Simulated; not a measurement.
System: TiPd3.

The calculation's input:

```
crystal:
  lattice:
    - [5.5536612453, 0.0, 0.0]
    - [-2.7768306227, 4.8096117224, 0.0]
    - [0.0, 0.0, 9.066592507]
  atoms:
    - { symbol: Ti, position: [0.0, 0.0, 0.5] }
    - { symbol: Ti, position: [0.0, 0.0, 0.0] }
    - { symbol: Ti, position: [0.3333333333, 0.6666666667, 0.25] }
    - { symbol: Ti, position: [0.6666666667, 0.3333333333, 0.75] }
    - { symbol: Pd, position: [0.5, 0.5, 0.5] }
    - { symbol: Pd, position: [0.5, 0.0, 0.5] }
    - { symbol: Pd, position: [0.0, 0.5, 0.5] }
    - { symbol: Pd, position: [0.5, 0.5, 0.0] }
    - { symbol: Pd, position: [0.5, 0.0, 0.0] }
    - { symbol: Pd, position: [0.0, 0.5, 0.0] }
    - { symbol: Pd, position: [0.8336458947, 0.1663541053, 0.25] }
    - { symbol: Pd, position: [0.8336458947, 0.6672917894, 0.25] }
    - { symbol: Pd, position: [0.3327082106, 0.1663541053, 0.25] }
    - { symbol: Pd, position: [0.1663541053, 0.8336458947, 0.75] }
    - { symbol: Pd, position: [0.1663541053, 0.3327082106, 0.75] }
    - { symbol: Pd, position: [0.6672917894, 0.8336458947, 0.75] }
basis:
  ecutwfc: 420
kpoints:
  mp_grid: { grid: [12, 12, 4] }
hamiltonian:
  xc: pbe
scf:
  occupations: { method: gaussian, width: 0.1 }
output:
  forces: true
  stress: true
  eigenvalues: true
  write_density: true
  write_potential: true
  elf: true
  volumetric_format: npy
relax:
  adjacent_minimum: "off"
  f_tol: 0.01
  max_steps: 80
  cell: { stress_tol: 0.05 }
```

Run with:

```sh
dft run input.yaml --threads 1 --pin off --max-ram 2560MiB --backend cpu --events-out ev --progress --plain --runs-dir out
```

Below, planes, directions and counts refer to the conventional cell (a = 5.55 Å, b = 5.55 Å, c = 9.06 Å, α = 90.00°, β = 90.00°, γ = 120.00°).

The fields are those of the relaxed geometry.

Space group P6₃/mmc; a structure from a database of computed crystals, not necessarily the ambient phase; started from the database_194 prototype, which need not be the ambient phase; computed without spin polarisation.

Level of theory: DFT PBE, scalar-relativistic, plane waves, PAW.

> What will maps of the valence pseudo-density and electron localisation function show?

Pd–Pd (2.77 Å): the density is about 0.3 e/Å³ at the midpoint; the ELF is about 0.20 at the midpoint; no localised pair shows between them.
Ti–Pd (2.78 Å): ρ is about 0.26 e/Å³ halfway; the ELF is about 0.25 at the midpoint: no shared electron pair shows on this line.

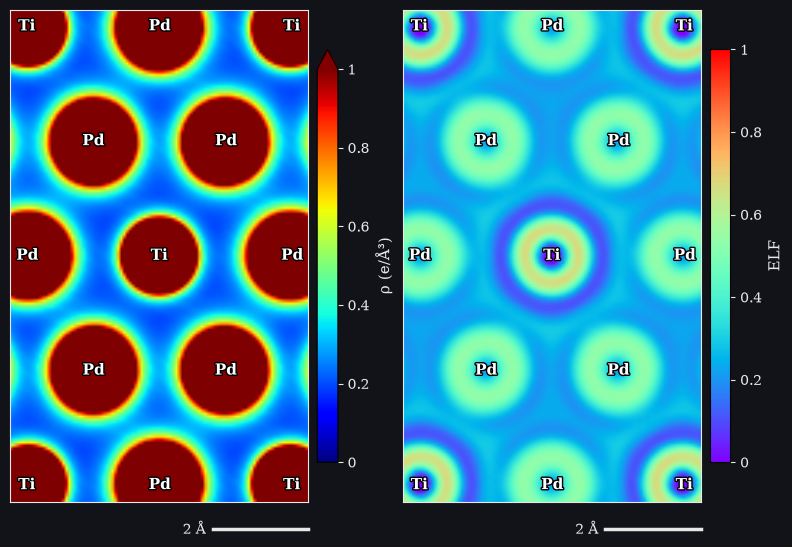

Computed valence pseudo-density and electron localisation function on the (001) plane of the conventional cell, in this order. 

The density is the valence pseudo-density of a PAW calculation; it isn't the true density close to the nuclei.

Cost: the PBE cell relaxation behind this (16 atoms in its input) took 5.2 min of wall time on one thread of Intel Xeon 6975P-C (Granite Rapids), with a peak memory of 1.6 GiB. The host was shared, so the time is rough. The program was a development build.
